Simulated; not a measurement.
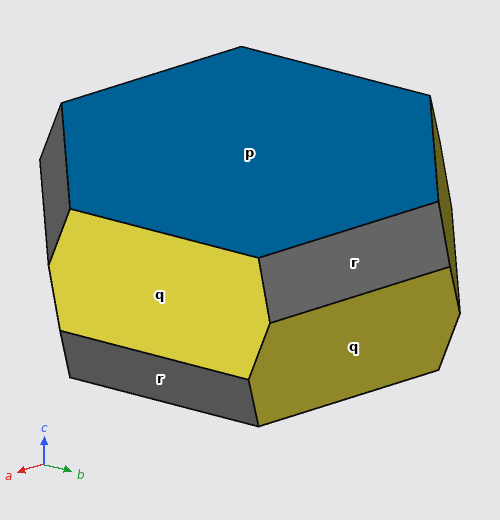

The shape was computed with the Donnay–Harker form of the Bravais–Friedel law: planes with larger spacing d grow more slowly and so show as larger faces; centring, glide planes and screw axes halve or divide d. Faces of one form share a colour. Cell of LiVO2: space group R-3m (No. 166), a = 2.857 Å, b = 2.857 Å, c = 14.913 Å, α = 90.00°, β = 90.00°, γ = 120.00°. Source: the geometry relaxed with DFT, PBE, PAW with the program's default frozen-core files, scalar-relativistic. Forms under 0.4 % of the area are left out.

### Index the forms that can be seen.

blue (p): {003} (d = 4.97 Å, 47 % of the area); yellow (q): {101} (d = 2.44 Å, 36 % of the area); grey (r): {012} (d = 2.35 Å, 17 % of the area).

The run behind this (4 atoms in its input) took 66 s on one thread (processor not recorded). The program was a development build.
